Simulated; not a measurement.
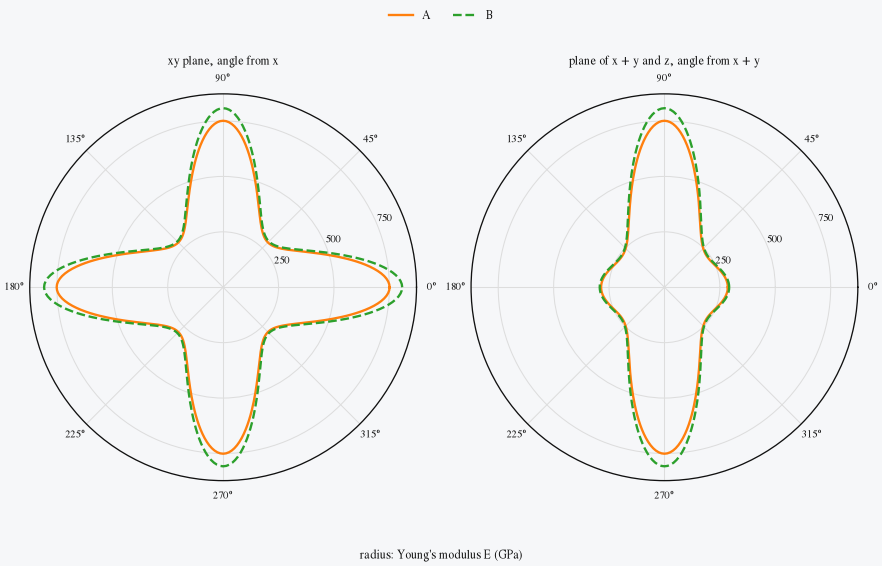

The figure compares two calculations of the directional Young's modulus. The first is for NbN, space group Fm-3m (No. 225).

Structure:
```xyz
2
Lattice="0.0000 2.1572 2.1572 2.1572 0.0000 2.1572 2.1572 2.1572 0.0000" Properties=species:S:1:pos:R:3 pbc="T T T"
Nb    2.1572    2.1572    2.1572
N     0.0000    0.0000    0.0000
```

Method: elastic stress-strain coefficients at zero temperature from small strains of the given cell, Voigt order xx yy zz yz xz xy, Cartesian axes of the cell vectors; plane waves with PAW datasets, Γ-centred k mesh. Level: LDA, no spin polarisation.

- wave cutoff: 420 eV
- k mesh: 16×16×16
- occupations: Fermi–Dirac
- smearing width: 0.15 eV
- ions: relaxed
- strain amplitude: 0.005

In the second, the cell is expanded by 1.6 % in volume, to 10.20 Å³/atom.

Question: Which of A and B is the second calculation, and what did the change do?

Answer: A. The bulk modulus falls from 396.0 to 370.3 GPa (−6.5 %), the shear modulus falls from 157.1 to 150.4 GPa (−4.3 %), the least Young's modulus over all directions falls from 240.8 to 236.9 GPa (−1.6 %) and the largest falls from 807.9 to 751.1 GPa (−7.0 %). The shift of the bulk modulus amounts to a pressure derivative K′ = −d ln K/d ln V of 4.29.

For both, limits of the calculation: metal sensitive to the k mesh.

Of two timed runs behind this (LDA elastic-constant; inputs of 2 atoms), the shorter took 29 s of wall time and the longer 31 s, on one thread of Intel Xeon 6975P-C (Granite Rapids). Launch command: `dft run input.yaml --threads 1 --pin off --max-ram 3072MiB --backend cpu --events-out ev --progress --plain --runs-dir out`. The hosts were shared, and the program was a development build.
